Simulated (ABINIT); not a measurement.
Na$_{3}$Cl: positron calculation (part 2 of 2)

Na$_{3}$Cl (P4/mmm, 4 atoms in the cell); Kohn-Sham DFT of a periodic cell, PBEsol, JTH PAW PBE v2.0, no spin polarisation (ABINIT 10.8.3); cutoff 1088.46 eV, 6×6×2 k-mesh, fermi-dirac of 0.05 eV. The structure derives from a Materials Project entry.

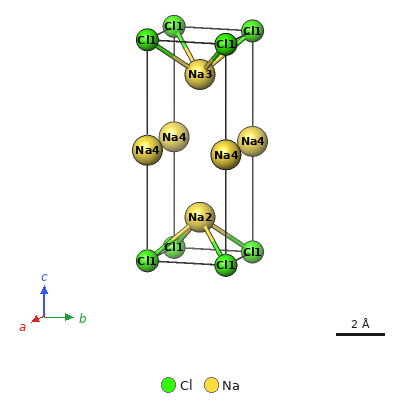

*The structure (ball-and-stick view of the cell of the calculation, seen slightly off an axis; atoms are numbered from 1 in the order of the input). An atom can appear more than once, as a periodic image.*

What the program printed, continued:
```
 cartesian forces (eV/Angstrom) at end:
    1     -0.00000000000000    -0.00000000000000    -0.00000000000000
    2     -0.00000000000000    -0.00000000000000     0.00991703649032
    3     -0.00000000000000    -0.00000000000000    -0.00991703649032
    4     -0.00000000000000    -0.00000000000000    -0.00000000000000
 frms,max,avg= 4.0486132E-03 9.9170365E-03   0.000E+00  0.000E+00  0.000E+00 e/A
 length scales=  1.889726125908  1.889726125908  1.889726125908 bohr
              =  1.000000000000  1.000000000000  1.000000000000 angstroms
 Fermi (or HOMO) energy (hartree) =   0.05259   Average Vxc (hartree)=  -0.26459
 Eigenvalues (hartree) for nkpt=  20  k points:
 kpt#   1, nband= 21, wtk=  0.01389, kpt=  0.0000  0.0000  0.0000 (reduced coord)
  -1.90575   -1.90569   -1.88585   -0.88035   -0.87955   -0.87955   -0.87944   -0.87944
  -0.87919   -0.86001   -0.85963   -0.85963   -0.57335   -0.16455   -0.10274   -0.10274
  -0.05393    0.02683    0.07595    0.17453    0.24174
      occupation numbers for kpt#   1
   2.00000    2.00000    2.00000    2.00000    2.00000    2.00000    2.00000    2.00000
   2.00000    2.00000    2.00000    2.00000    2.00000    2.00000    2.00000    2.00000
   2.00000    2.00000    0.00001    0.00000    0.00000
 prteigrs : prtvol=0 or 1, do not print more k-points.

--- !EnergyTerms
iteration_state     : {dtset: 1, }
comment             : Components of total free energy in Hartree
kinetic             :  3.36358737132316E+01
hartree             :  6.05389431239903E+01
xc                  : -1.25236528021560E+01
Ewald energy        : -6.79991314847083E+01
psp_core            :  2.55850656669582E+00
local_psp           : -1.34623818328681E+02
PAW spherical_terms : -4.07743926157523E+01
internal            : -1.59187671827380E+02
'-kT*entropy'       : -3.61861564795357E-04
total_energy        : -1.59188033688945E+02
total_energy_eV     : -4.33172707044812E+03
...

--- !EnergyTermsDC
iteration_state     : {dtset: 1, }
comment             : '"Double-counting" decomposition of free energy'
band_energy         : -2.90677801963767E+01
Ewald energy        : -6.79991314847083E+01
psp_core            :  2.55850656669582E+00
xc_dc               : -5.79145770014044E+01
PAW spherical_terms : -6.76469052114933E+00
internal            : -1.59187672636943E+02
'-kT*entropy'       : -3.61861564795357E-04
total_energy_dc     : -1.59188034498508E+02
total_energy_dc_eV  : -4.33172709247744E+03
...

--- !EnergyTermsWithPAWCore
iteration_state     : {dtset: 1, }
comment             : 'Components of total free energy, including PAW core contributions'
Total energy        : -9.47067729089559E+02
Total energy DC     : -9.47067729899122E+02
Total energy (eV)   : -2.57710257773601E+04
Total energy DC (eV): -2.57710257993894E+04
...

 Cartesian components of stress tensor (hartree/bohr^3)
  sigma(1 1)= -9.81397402E-07  sigma(3 2)=  0.00000000E+00
  sigma(2 2)= -9.81397402E-07  sigma(3 1)=  0.00000000E+00
  sigma(3 3)= -8.79722217E-07  sigma(2 1)=  0.00000000E+00

-Cartesian components of stress tensor (GPa)         [Pressure=  2.7877E-02 GPa]
- sigma(1 1)= -2.88737084E-02  sigma(3 2)=  0.00000000E+00
- sigma(2 2)= -2.88737084E-02  sigma(3 1)=  0.00000000E+00
- sigma(3 3)= -2.58823212E-02  sigma(2 1)=  0.00000000E+00

================================================================================
== DATASET  2 ==================================================================

--- !DatasetInfo
iteration_state: {dtset: 2, }
dimensions: {natom: 4, nkpt: 1, mband: 1, nsppol: 1, nspinor: 1, nspden: 1, mpw: 4752, }
cutoff_energies: {ecut:  40.0, pawecutdg:  62.0, }
electrons: {nelect:   1.00000000E+00, charge:   0.00000000E+00, occopt:   2.00000000E+00, tsmear:   1.00000000E-02, }
meta: {optdriver: 0, ionmov: 0, optcell: 0, iscf: 17, paral_kgb: 0, }
...

 mkfilename : getden/=0, take file _DEN from output of DATASET   1.

 Real(R)+Recip(G) space primitive vectors, cartesian coordinates (Bohr,Bohr^-1):
 R(1)=  6.6166758  0.0000000  0.0000000  G(1)=  0.1511333  0.0000000  0.0000000
 R(2)=  0.0000000  6.6166758  0.0000000  G(2)=  0.0000000  0.1511333  0.0000000
 R(3)=  0.0000000  0.0000000 17.9136190  G(3)=  0.0000000  0.0000000  0.0558234
 Unit cell volume ucvol=  7.8426538E+02 bohr^3
 Angles (23,13,12)=  9.00000000E+01  9.00000000E+01  9.00000000E+01 degrees

 Coarse grid specifications (used for wave-functions):

 getcut: wavevector=  0.0000  0.0000  0.0000  ngfft=  40  40 108
         ecut(hartree)=     40.000   => boxcut(ratio)=   2.11761

 Fine grid specifications (used for densities):

 getcut: wavevector=  0.0000  0.0000  0.0000  ngfft=  48  48 128
         ecut(hartree)=     62.000   => boxcut(ratio)=   2.01588

--- Pseudopotential description ------------------------------------------------
- pspini: atom type   1  psp file is ./Cl.GGA_PBE-JTH.xml
 Pseudopotential format is: paw10
 basis_size (lnmax)=  4 (lmn_size=  8), orbitals=   0   0   1   1
 Spheres core radius: rc_sph= 1.80364889
 Shapefunction is SIN type: shapef(r)=[sin(pi*r/rshp)/(pi*r/rshp)]**2
 Radius for shape functions =  1.25423680
 Compensation charge density is not taken into account in XC energy/potential

- pspini: atom type   2  psp file is ./Na.GGA_PBE-JTH.xml
 Pseudopotential format is: paw10
 basis_size (lnmax)=  4 (lmn_size=  8), orbitals=   0   0   1   1
 Spheres core radius: rc_sph= 1.60198715
 Shapefunction is SIN type: shapef(r)=[sin(pi*r/rshp)/(pi*r/rshp)]**2
 Radius for shape functions =  1.40530451
 Compensation charge density is not taken into account in XC energy/potential

--------------------------------------------------------------------------------

================================================================================

--- !BeginCycle
iteration_state: {dtset: 2, }
solver: {iscf: 17, nstep: 80, nline: 10, wfoptalg: 10, }
tolerances: {toldfe: 1.00E-07, }
...

     iter   Etot(hartree)      deltaE(h)  residm     nres2
 ETOT  1  -159.42869960094    -1.594E+02 1.491E-02 3.640E-01
 ETOT  2  -159.48466411580    -5.596E-02 9.475E-04 3.078E-01
 ETOT  3  -159.48467631863    -1.220E-05 1.492E-10 2.448E-01
 ETOT  4  -159.48467631314     5.486E-09 7.260E-17 1.265E-01
 ETOT  5  -159.48467631762    -4.482E-09 1.191E-18 5.276E-02

 At SCF step    5, etot is converged :
  for the second time, diff in etot=  4.482E-09 < toldfe=  1.000E-07

--- !ResultsGS
iteration_state: {dtset: 2, }
comment   : Summary of ground state results
lattice_vectors:
- [  6.6166758,   0.0000000,   0.0000000, ]
- [  0.0000000,   6.6166758,   0.0000000, ]
- [  0.0000000,   0.0000000,  17.9136190, ]
lattice_lengths: [   6.61668,    6.61668,   17.91362, ]
lattice_angles: [ 90.000,  90.000,  90.000, ] # degrees, (23, 13, 12)
lattice_volume:   7.8426538E+02
convergence: {deltae: -4.482E-09, res2:  5.276E-02, residm:  1.191E-18, diffor:  0.000E+00, }
etotal    :  -1.59484676E+02
entropy   :   0.00000000E+00
fermie    :  -2.96641826E-01
cartesian_stress_tensor: null
pressure_GPa: null
xred      :
- [  0.0000E+00,   0.0000E+00,   0.0000E+00, Cl]
- [  5.0000E-01,   5.0000E-01,   1.7715E-01, Na]
- [  5.0000E-01,   5.0000E-01,   8.2285E-01, Na]
- [  0.0000E+00,   0.0000E+00,   5.0000E-01, Na]
cartesian_forces: null
force_length_stats: {min: null, max: null, mean: null, }
...

 Integrated electronic density in atomic spheres:
 ------------------------------------------------
 Atom  Sphere_radius  Integrated_density
    1        1.80365          0.00122584
    2        1.60199          0.00266960
    3        1.60199          0.00266960
    4        1.60199          0.00921462

--------------------------------------------------------------------------------
 Results for electron-positron annihilation:

2 computations of positron lifetime have been performed (with different enhancement factors).

########## Lifetime computation 1

 # Zero-positron density limit of Arponen and Pajanne provided by Boronski & Nieminen
   + GGA corrections
   Ref.: Boronski and R.M. Nieminen, Phys. Rev. B 34, 3820 (1986)
         B. Barbiellini, M.J. Puska, T. Torsti and R.M.Nieminen, Phys. Rev. B 51, 7341 (1995)
 # Enhancement factor of Boronski & Nieminen
   Ref.: Boronski and R.M. Nieminen, Phys. Rev. B 34, 3820 (1986)

 Positron lifetime                         (ps)   =  4.64497648E+02
 Positron lifetime with IPM for core elec. (ps)   =  4.64605650E+02
 Annihilation rate                         (ns-1) =  2.15286343E+00
 Annihilation rate with IPM for core elec. (ns-1) =  2.15236298E+00

 Annihilation rate core/valence decomposition:
   Core    contribution to ann.rate          (ns-1) =  7.23790645E-03
   Valence contribution to ann.rate          (ns-1) =  2.14562553E+00
   Core    contribution to ann.rate with IPM (ns-1) =  6.65479918E-03
   Valence contribution to ann.rate with IPM (ns-1) =  2.14570818E+00

 Annihilation rate PAW decomposition:
   Plane-wave contribution to ann.rate          (ns-1) =  2.14261919E+00
   Plane-wave valence contribution to ann.rate  (ns-1) =  2.14203224E+00
   On-site core contribution to ann.rate        (ns-1) =  6.65095863E-03
   On-site valence contribution to ann.rate     (ns-1) =  3.59328566E-03
   Plane-wave contribution to ann.rate with IPM (ns-1) =  2.14243325E+00
   Plane-wave core contrb. to ann.rate with IPM (ns-1) =  2.93224273E-04

########## Lifetime computation 2

 # Zero-positron density limit of Arponen and Pajanne provided by Boronski & Nieminen
   + GGA corrections
   Ref.: Boronski and R.M. Nieminen, Phys. Rev. B 34, 3820 (1986)
         B. Barbiellini, M.J. Puska, T. Torsti and R.M.Nieminen, Phys. Rev. B 51, 7341 (1995)
 # Enhancement factor of Boronski & Nieminen IN THE RPA LIMIT
   Ref.: Boronski and R.M. Nieminen, Phys. Rev. B 34, 3820 (1986)

 Positron lifetime                         (ps)   =  3.45480622E+02
 Positron lifetime with IPM for core elec. (ps)   =  3.45504745E+02
 Annihilation rate                         (ns-1) =  2.89451835E+00
 Annihilation rate with IPM for core elec. (ns-1) =  2.89431625E+00

 Annihilation rate core/valence decomposition:
   Core    contribution to ann.rate          (ns-1) =  6.65095289E-03
   Valence contribution to ann.rate          (ns-1) =  2.88786740E+00
   Core    contribution to ann.rate with IPM (ns-1) =  6.36157490E-03
   Valence contribution to ann.rate with IPM (ns-1) =  2.88795468E+00

 Annihilation rate PAW decomposition:
   Plane-wave contribution to ann.rate          (ns-1) =  2.88428850E+00
   Plane-wave valence contribution to ann.rate  (ns-1) =  2.88428850E+00
   On-site core contribution to ann.rate        (ns-1) =  6.65095289E-03
   On-site valence contribution to ann.rate     (ns-1) =  3.57889532E-03
   Plane-wave contribution to ann.rate with IPM (ns-1) =  2.88440093E+00
   Plane-wave core contrb. to ann.rate with IPM (ns-1) =  0.00000000E+00

      (*) IPM=Independent particle Model

================================================================================

 ----iterations are completed or convergence reached----

 Mean square residual over all n,k,spin=   11.906E-19; max=  11.906E-19
 reduced coordinates (array xred) for    4 atoms
       0.000000000000      0.000000000000      0.000000000000
       0.500000000000      0.500000000000      0.177152010000
       0.500000000000      0.500000000000      0.822847990000
       0.000000000000      0.000000000000      0.500000000000
 rms dE/dt=  0.0000E+00; max dE/dt=  0.0000E+00; dE/dt below (all hartree)
    1       0.000000000000      0.000000000000      0.000000000000
    2       0.000000000000      0.000000000000      0.000000000000
    3       0.000000000000      0.000000000000      0.000000000000
    4       0.000000000000      0.000000000000      0.000000000000

 cartesian coordinates (angstrom) at end:
    1      0.00000000000000     0.00000000000000     0.00000000000000
    2      1.75069702000000     1.75069702000000     1.67930874265911
    3      1.75069702000000     1.75069702000000     7.80017016734089
    4      0.00000000000000     0.00000000000000     4.73973945500000
 length scales=  1.889726125908  1.889726125908  1.889726125908 bohr
              =  1.000000000000  1.000000000000  1.000000000000 angstroms
 Fermi (or HOMO) energy (hartree) =  -0.29664   Average Vxc (hartree)=  -0.24753
 Eigenvalues (hartree) for nkpt=   1  k points:
 kpt#   1, nband=  1, wtk=  1.00000, kpt=  0.0000  0.0000  0.0000 (reduced coord)
  -0.29664

--- !EnergyTerms
iteration_state     : {dtset: 2, }
comment             : Components of total free energy in Hartree
kinetic             :  3.64865958129953E-02
local_psp           : -7.65352281383643E-01
PAW spherical_terms :  4.61659842164542E-03
positronic          : -7.24249087149005E-01
electronic          : -1.59188034498508E+02
electron_positron_interaction:  4.50304096736076E-01
total_energy        : -1.59461979488921E+02
total_energy_eV     : -4.33918151542172E+03
...

--- !EnergyTermsDC
iteration_state     : {dtset: 2, }
comment             : '"Double-counting" decomposition of free energy'
band_energy         : -2.96641825678229E-01
PAW spherical_terms :  0.00000000000000E+00
electron_positron_dc: -4.50304090173037E-01
positronic          : -7.46945915851271E-01
electronic          : -1.59188034498508E+02
electron_positron_interaction:  4.50304096736076E-01
total_energy_dc     : -1.59484676317623E+02
total_energy_dc_eV  : -4.33979912759410E+03
...

== END DATASET(S) ==============================================================
================================================================================

 -outvars: echo values of variables after computation  --------
            acell      1.8897261259E+00  1.8897261259E+00  1.8897261259E+00 Bohr
           etotal1    -1.5918803450E+02
           etotal2    -1.5948467632E+02
            fcart1    -0.0000000000E+00 -0.0000000000E+00 -6.7762635780E-21
                      -0.0000000000E+00 -0.0000000000E+00  1.9285565459E-04
                      -0.0000000000E+00 -0.0000000000E+00 -1.9285565459E-04
                      -0.0000000000E+00 -0.0000000000E+00 -6.7762635780E-21
            fcart2     9.9999999999E+99  9.9999999999E+99  9.9999999999E+99
                       9.9999999999E+99  9.9999999999E+99  9.9999999999E+99
                       9.9999999999E+99  9.9999999999E+99  9.9999999999E+99
                       9.9999999999E+99  9.9999999999E+99  9.9999999999E+99
            rprim      3.5013940400E+00  0.0000000000E+00  0.0000000000E+00
                       0.0000000000E+00  3.5013940400E+00  0.0000000000E+00
                       0.0000000000E+00  0.0000000000E+00  9.4794789100E+00
           strten1    -9.8139740172E-07 -9.8139740172E-07 -8.7972221711E-07
                       0.0000000000E+00  0.0000000000E+00  0.0000000000E+00
           strten2     9.9999999999E+99  9.9999999999E+99  9.9999999999E+99
                       9.9999999999E+99  9.9999999999E+99  9.9999999999E+99
           xangst      0.0000000000E+00  0.0000000000E+00  0.0000000000E+00
                       1.7506970200E+00  1.7506970200E+00  1.6793087427E+00
                       1.7506970200E+00  1.7506970200E+00  7.8001701673E+00
                       0.0000000000E+00  0.0000000000E+00  4.7397394550E+00
             xred      0.0000000000E+00  0.0000000000E+00  0.0000000000E+00
                       5.0000000000E-01  5.0000000000E-01  1.7715201000E-01
                       5.0000000000E-01  5.0000000000E-01  8.2284799000E-01
                       0.0000000000E+00  0.0000000000E+00  5.0000000000E-01
 Calculation completed.
```

This output came from the following input.

Input:
```
ndtset 2

pp_dirpath "./"
pseudos "Cl.GGA_PBE-JTH.xml, Na.GGA_PBE-JTH.xml"

acell 3*1.0 Angstrom
rprim
     3.5013940400     0.0000000000     0.0000000000
     0.0000000000     3.5013940400     0.0000000000
     0.0000000000     0.0000000000     9.4794789100
ntypat 2
znucl 17 11
natom 4
typat 1 2 2 2
chkprim 0
chksymtnons 0
tolsym 1.0e-6
xred
            0.0            0.0            0.0
            1/2            1/2   0.1771520100
            1/2            1/2   0.8228479900
            0.0            0.0            1/2

ecut 1088.455450 eV
pawecutdg 62.0
ecutsm 0.5

ixc -116133

nstep 80

iomode 3
prteig 0
prtebands 0
prtwf 0

kptopt1 1
ngkpt1 6 6 2
nshiftk1 1
shiftk1 0.0 0.0 0.0
nband1 21
occopt1 3
tsmear1 0.00183747
tolvrs1 1.0e-10
prtden1 1

positron2 1
ixcpositron2 3
getden2 1
kptopt2 0
nkpt2 1
kpt2 0.0 0.0 0.0
nband2 1
occopt2 2
occ2 1.0
posocc2 1.0
toldfe2 1.0e-7
nline2 10
nnsclo2 2
optforces2 0
optstress2 0
prtden2 0
```

Run as:
```bash
abinit run.abi > log 2>&1
```

Results in brief:

```tsv
quantity	value
outcome	converged
space group (tolerance 0.01 Å)	P4/mmm (123)
electrons treated	34
free energy	−4331.7271 eV
positron lifetime (one of the program's estimates)	345.5 ps
Fermi energy	1.431 eV
gap on the k-point mesh	none (metallic)
pressure	0.03 GPa
largest force (length of the vector)	0.010 eV/Å
hardware	1 thread of Intel Xeon (Granite Rapids), 64 GiB of memory available, shared host
wall time	87 s
peak memory	0.24 GiB
```

Notes:

Points of doubt noted for this run: PAW basis incomplete for positron.
